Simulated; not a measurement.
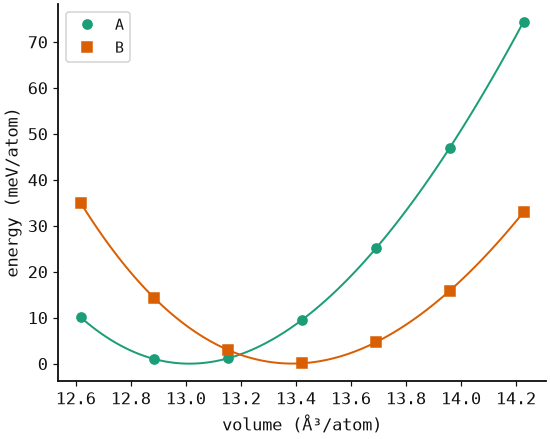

The figure compares two calculations of the energy against volume, each curve from its own zero. The first is for NiPt, space group R-3m (No. 166).

The cell holds 2 atoms.

Calculation: plane-wave DFT, collinear spins; energies at scaled volumes of the given cell, shape and fractions fixed, counted from the fit's minimum, third-order Birch-Murnaghan fit. Level: r2SCAN, collinear spin.

```csv
setting,value
k mesh,11×11×11
occupations,Fermi–Dirac
smearing width,0.05 eV
potentials,built-in PAW
wave cutoff,500 eV
density cutoff,2000 eV
```

In the second, the level changes from r2SCAN to PBEsol. The second calculation uses wave cutoff 420.0 eV.

> Which of A and B is the second calculation, and what did the change do?

A. The equilibrium volume falls from 13.39 to 13.01 Å³/atom (−2.8 %) and the bulk modulus rises from 226 to 253 GPa (+12 %).

For r2SCAN, limits of the calculation: spin-orbit coupling left out, heavy elements; state may lie high; shape and atomic fractions are frozen while scaling, which makes layered, chain and framework solids too stiff.

For PBEsol, limits of the calculation: spin-orbit coupling left out, heavy elements; shape and atomic fractions are frozen while scaling, which makes layered, chain and framework solids too stiff.

V0 and the bulk modulus come from third-order Birch–Murnaghan fits.

Wall times with 2 atoms in the input: PBEsol single point (7 runs), 9.9 to 16 s each; r2SCAN single point (7 runs), 31 to 39 s each; PBEsol equation of state, 91 s; r2SCAN equation of state, 4.2 min. They ran on one thread of Intel Xeon at 2.3 GHz. Each time covers all that its run computed. The hosts were shared, so the times are rough. The program was a development build.
